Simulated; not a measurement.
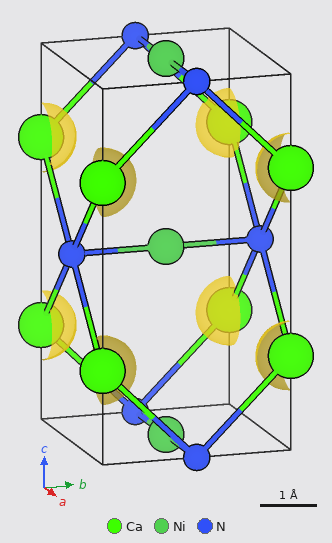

Figure 1: CaNiN. Density of the Kohn–Sham states from −21.5 to −21.0 eV about the Fermi level (a separate group of bands (semicore or deep states)), scaled to one electron a cell: yellow surface at 0.15 1/Å³, in the conventional cell seen slightly off an axis.

Space group P4_2/mmc; spin-polarised. Net moment 0.5 μB in the 6-atom cell of the calculation; not all magnetic orders were tried.

The calculation used DFT PBE, scalar-relativistic, plane waves, PAW.

The plotted fields are those of the smooth pseudo-waves, so they aren't physical inside the PAW spheres.

> What is the character of these states?

Löwdin projections on the PAW files' atomic orbitals give Ca 3p (over 95 %). In space (atomic cells sized by Bader volumes) the density divides as Ca over 95 %, N little and Ni little. It nearly vanishes midway along the shortest N–Ni contact. The group holds 12 electrons when full, in the cell of the calculation (6 atoms). Little of the density lies between the atoms' surroundings.

Of two timed runs behind this (inputs of 6 atoms), the shorter took 18 s of wall time and the longer 65 s, on 2 threads of Arm Neoverse N1. Launch command: `dft run input.yaml --threads 2 --pin off --max-ram 4096MiB --backend cpu --events-out ev --progress --plain --runs-dir out`. The hosts were shared, so the times are rough. The program was a development build.
